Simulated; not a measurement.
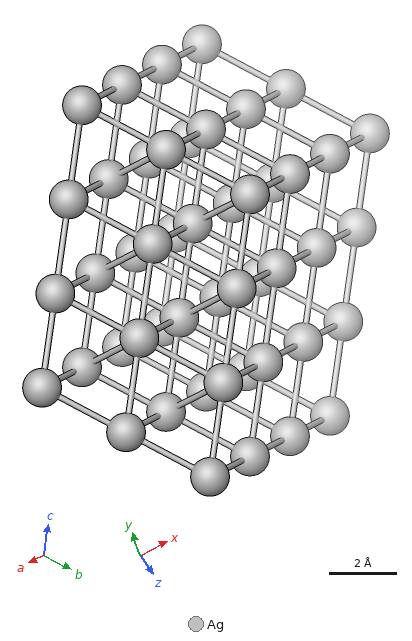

A crystal of Ag (Im-3m): the cell is strained equally along x and y and separately along z, with the atoms kept at their fractional coordinates. x, y and z are the Cartesian axes of the input. The picture shows the reference cell. The picture is a ball-and-stick view of the cell of the calculation, repeated 3 × 2 × 3 with one cell outlined, seen slightly off an axis.

Method: DFT r2SCAN, scalar-relativistic, plane waves, PAW. (plane-wave cutoff 500 eV; k-point mesh 20 × 20 × 20; occupations gaussian; smearing width 0.15 eV; no spin polarisation). Energies (free energies at the smearing named) are counted from the cell as listed in its source, which wasn't relaxed.

The input:
```yaml
crystal:
  lattice:
    - [-1.655654, 1.655654, 1.655654]
    - [1.655654, -1.655654, 1.655654]
    - [1.655654, 1.655654, -1.655654]
  atoms:
    - { symbol: Ag, position: [0.0, 0.0, 0.0] }
basis:
  ecutwfc: 500
kpoints:
  mp_grid: { grid: [20, 20, 20] }
hamiltonian:
  xc: r2scan
scf:
  occupations: { method: gaussian, width: 0.15 }
output:
  forces: true
  stress: true
  eigenvalues: true
```

Command:
```bash
dft run input.yaml --threads 1 --pin off --max-ram 2560MiB --backend cpu --events-out ev --progress --plain --runs-dir out
```

Predict the energy profile on a grid with rows −0.050, −0.025, 0.000, 0.025, 0.050 and columns −0.050, −0.025, 0.000, 0.025, 0.050 (strain along x and y; strain along z).

Rows: strain along x and y; columns: strain along z; values in meV/atom.

```
        −0.050  −0.025  0.000  0.025  0.050
−0.050    72.0    37.3   12.1   −4.3  −13.7
−0.025    13.2    −1.0   −8.2   −8.8   −3.6
 0.000    −9.8    −7.7    0.0   12.3   29.1
 0.025    −3.6    10.6   30.2   53.4   79.3
 0.050    25.4    49.3   77.6  109.3  142.9
```

In pairs of (strain along x and y; strain along z): the lowest computed point lies at (−0.050, 0.050) (−13.7 meV/atom), the highest at (0.050, 0.050) (142.9 meV/atom). It lies on the edge of the grid, so the true minimum may be outside the range scanned. The pressure runs from −11.0 GPa at (0.050, 0.050) to 15.5 GPa at (−0.050, −0.050).

Time and hardware: 25 of the runs behind this (r2SCAN single point) took 11 to 51 s of wall time each (median 32 s), on one thread of Intel Xeon at 2.5 GHz (Skylake/Cascade Lake). The hosts were shared, and the program was a development build.
